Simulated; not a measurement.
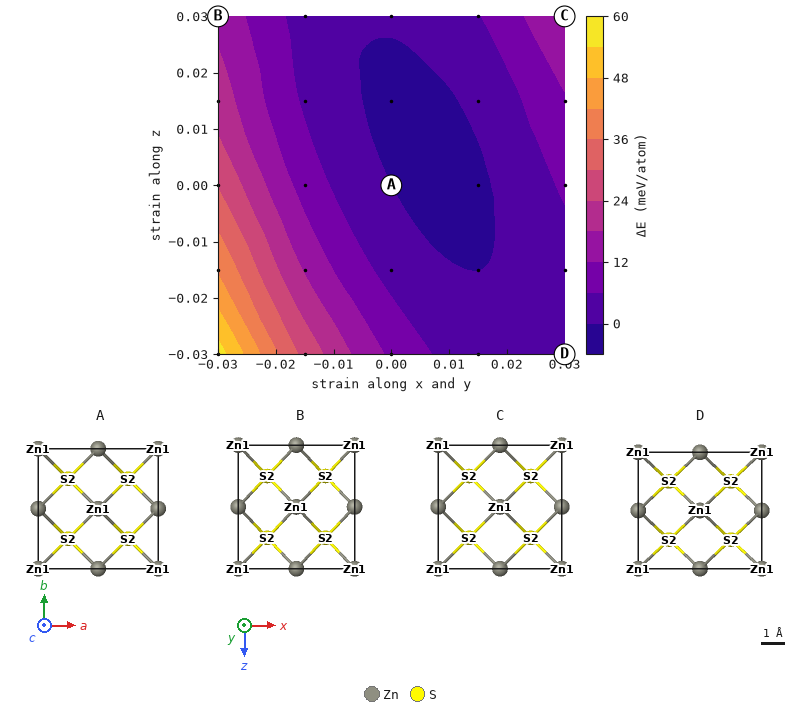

A crystal of ZnS (F-43m): the cell is strained equally along x and y and separately along z, with the atoms kept at their fractional coordinates. x, y and z are the Cartesian axes of the input. The map is interpolated between the computed points (dots). The lettered frames are marked on it. Style: ball-and-stick. Shown: the conventional cell (4 times the calculation's cell), along the c axis. Lengths and directions refer to the drawn axes.

All numbers below come from DFT PBE, scalar-relativistic, plane waves, PAW. Set-up: plane-wave cutoff 420 eV; k-point mesh 10 × 10 × 10; occupations gaussian; smearing width 0.05 eV; no spin polarisation. Energies (free energies at the smearing named) are counted from the cell as listed in its source, which wasn't relaxed.

What does the map show?

Answer. In pairs of (strain along x and y; strain along z): the lowest computed point lies at (0.000, 0.015) (−1.1 meV/atom), the highest at (−0.030, −0.030) (56.7 meV/atom). The valley is tilted: raising the in-plane strain is made harder by raising the strain along z. Over the ranges scanned the energy rises more along the first axis, the in-plane strain. The pressure runs from −4.1 GPa at (0.030, 0.030) to 9.8 GPa at (−0.030, −0.030). The frames lie at A (0.000, 0.000): 0.0 meV/atom, B (−0.030, 0.030): 16.1 meV/atom, C (0.030, 0.030): 18.5 meV/atom, D (0.030, −0.030): 4.7 meV/atom.

Cost: 24 of the runs behind this (PBE single point; inputs of 2 atoms) needed 1.5 to 7.9 s of wall time each (median 5.4 s), on one thread of Arm Neoverse V1 or Intel Xeon 6975P-C (Granite Rapids). Launch command: `dft run input.yaml --threads 1 --pin off --max-ram 2560MiB --backend cpu --events-out ev --progress --plain --runs-dir out`. The hosts were shared with other jobs. The program was a development build.
